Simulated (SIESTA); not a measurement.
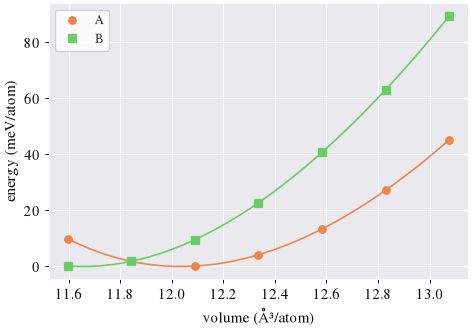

The figure compares two calculations of the energy against volume, each curve from its own zero. The first is for VO₂, space group C2/m (No. 12).

The cell holds 3 atoms.

Method: DFT in numerical atomic orbitals with pseudopotentials, collinear spins; energies at scaled volumes of the given cell, shape and fractions fixed, counted from the fit's minimum, third-order Birch-Murnaghan fit (SIESTA 5.4.2). Level: PBE, collinear spin.

- k mesh: 10×10×6
- occupations: Fermi–Dirac
- smearing width: 0.05 eV
- potentials: PseudoDojo 0.4 standard, converted to PSML
- program settings: basis DZP, mesh cutoff 800 Ry

In the second, the level changes from PBE to PBEsol. The second calculation uses k mesh 7×7×4.

> Which of A and B is the second calculation, and what did the change do?

B. The equilibrium volume falls from 12.04 to 11.66 Å³/atom (−3.2 %) and the bulk modulus rises from 186 to 203 GPa (+9.1 %).

For PBE, limits of the calculation: mulliken charges of long orbitals; the atomic fractions, and in a volume scan the shape, are frozen while scaling, which makes layered, chain and framework solids too stiff.

For PBEsol, limits of the calculation: the atomic fractions, and in a volume scan the shape, are frozen while scaling, which makes layered, chain and framework solids too stiff.

V0 and the bulk modulus come from third-order Birch–Murnaghan fits.

Wall time of the runs with 3 atoms in the input: PBE single point (7 runs), 2.2 to 2.4 min each on one thread of Arm Neoverse V1; PBEsol equation of state, 8.2 min on one thread of Intel Xeon Platinum 8488C (Sapphire Rapids); PBE equation of state, 16 min on one thread of Arm Neoverse V1. Each time covers all that its run computed. The hosts were shared with other jobs.
